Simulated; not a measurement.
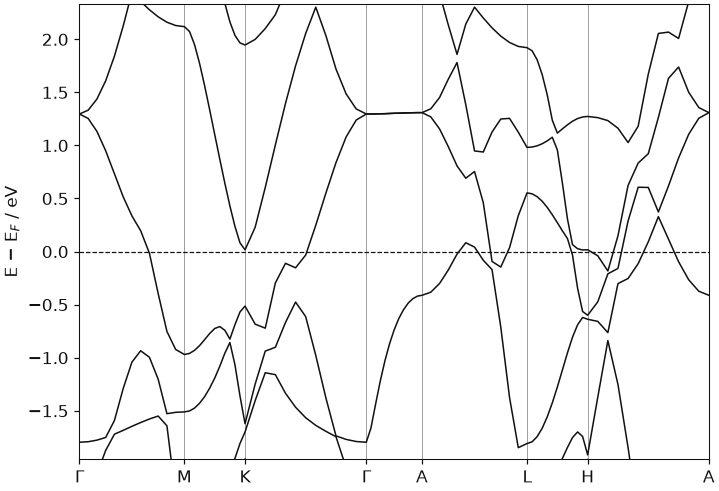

Band structure. Energies are counted from the Fermi level. The path runs straight from each named point to the next.

What lattice type does the k path imply?

Answer. A hexagonal (primitive) lattice: the path Γ–M–K–Γ–A–L–H–A runs through the special points of its Brillouin zone.

System: TiAl, space group P-6m2, 2 atoms in the cell.

```cif
data_structure
_symmetry_space_group_name_H-M 'P 1'
_symmetry_Int_Tables_number 1
_cell_length_a 2.8673
_cell_length_b 2.8673
_cell_length_c 4.6781
_cell_angle_alpha 90.000
_cell_angle_beta 90.000
_cell_angle_gamma 120.000
_cell_volume 33.31
loop_
_atom_site_label
_atom_site_type_symbol
_atom_site_fract_x
_atom_site_fract_y
_atom_site_fract_z
_atom_site_occupancy
Ti1 Ti 0.00000 0.00000 0.00000 1
Al1 Al 0.33333 0.66667 0.50000 1
```

Method: PBEsol, all-electron LAPW, no spin polarisation, no spin-orbit coupling, 11×11×6 k mesh, Fermi-Dirac smearing of 0.05 eV.

Does this material conduct, going by its bands?

Answer. A metal: bands cross the Fermi level along this path.

Which levels at A lie nearest to the Fermi level?

Answer. At A the nearest levels lie 0.41 eV below and 1.31 eV above the Fermi level.

The usual form of TiAl is tetragonal (L1₀). Bands are joined in order of energy, so crossings between the computed points show as kinks or gaps.

Run time: the PBEsol band structure behind this (2 atoms in its input) needed 17 s on one thread of Arm Neoverse V2, with a peak memory of 0.28 GiB. Launch command: `dft run input.yaml --threads 1 --pin off --max-ram 3072MiB --backend cpu --events-out ev --progress --plain --runs-dir out`. The host was shared, so the time is rough. The program was a development build.
